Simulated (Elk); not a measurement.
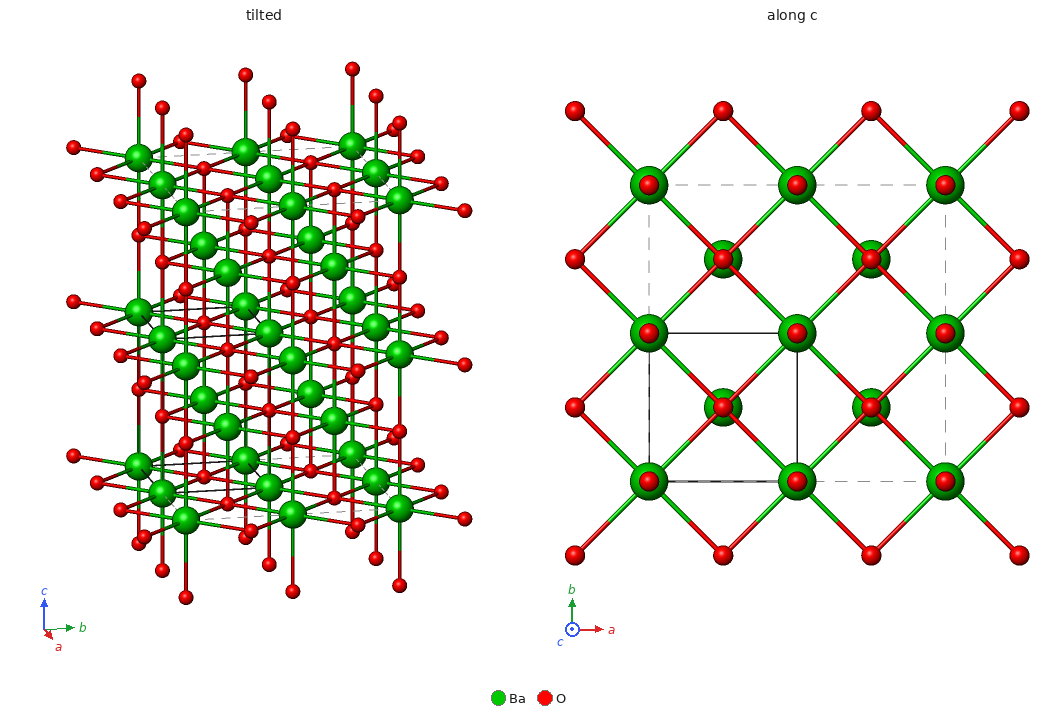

A ball-and-stick picture of a crystal structure, seen slightly off an axis and along the c axis. The solid frame is a single conventional unit cell within a 2×2×2 block. A few atoms beyond the faces are included. Cell: a = 3.889 Å, b = 3.889 Å, c = 5.665 Å, α = 90.00°, β = 90.00°, γ = 90.00°.

The structure is one of BaO. The structure has I4/mmm (No. 139) symmetry and a body-centred tetragonal lattice. It has 4 atoms to the cell (2 Ba, 2 O). Each Ba is bonded to six O in an octahedral arrangement at about 2.8 Å. The neighbours of O are six Ba in an octahedral arrangement at about 2.8 Å. The bonds build a three-dimensional framework.

Provenance: a structure as deposited in the Crystallography Open Database. The cell was then strained or its atoms displaced on purpose. It was run through Elk as a DFT input.

The Elk run behind this (2 atoms in its input) took 64 s on one thread of Arm Neoverse N1. The command was `OMP_NUM_THREADS=1 elk`. The host was shared, so the time is rough.
